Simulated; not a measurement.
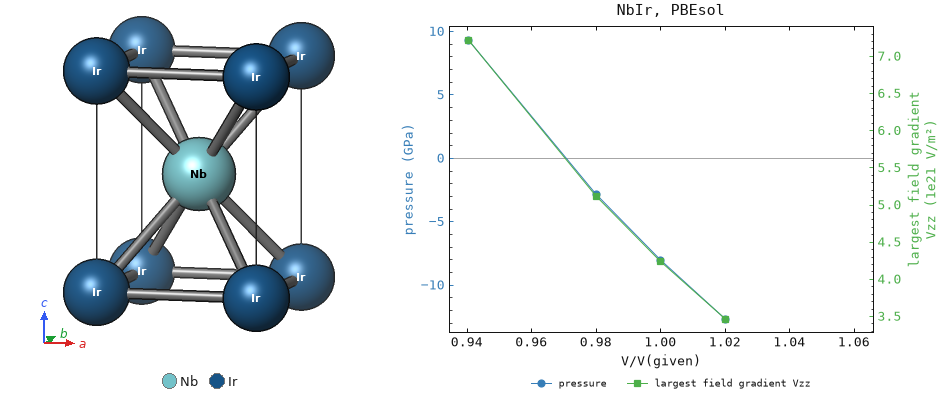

The picture above shows the pressure and largest field gradient Vzz against V/V(given) for NbIr, space group P4/mmm (No. 123). The conventional cell is drawn beside the plot.

Cell as given: a = 2.878 Å, b = 2.878 Å, c = 3.874 Å, α = 90.00°, β = 90.00°, γ = 90.00°; 2 atoms.

Method: periodic Kohn-Sham DFT of a crystal at fixed atoms, scaled to the stated factor times the given cell; pressure positive in compression. Level: PBEsol.

method frozen-core PAW; relativity scalar; k mesh 14×14×11; occupations Fermi–Dirac; smearing width 0.05 eV; wave cutoff 420 eV; PAW set soft_2.

V(given) is 16.05 Å³/atom.

The point at V/V(given) 1.060 is left out of the plot. What does the calculation give there?

```tsv
V/V(given)	pressure (GPa)	largest field gradient Vzz (1e21 V/m²)
1.060	-20.5	2.207
```

Limits of the calculation: PAW files made with PBE; field gradient without spin-orbit coupling on heavy atoms; no gap: field gradients move with the k mesh; no spin-orbit coupling on heavy atoms; the atomic fractions, and in a volume scan the shape, are frozen while scaling, which makes layered, chain and framework solids too stiff.

Timing: 5 timed runs behind this (inputs of 2 atoms) needed 8.1 to 21 s of wall time each (median 10 s), on one thread of Arm Neoverse V1. Launch command: `dft run input.yaml --threads 1 --pin off --max-ram 2048MiB --backend cpu --events-out ev --progress --plain --runs-dir out`. The hosts were shared, and the program was a development build.
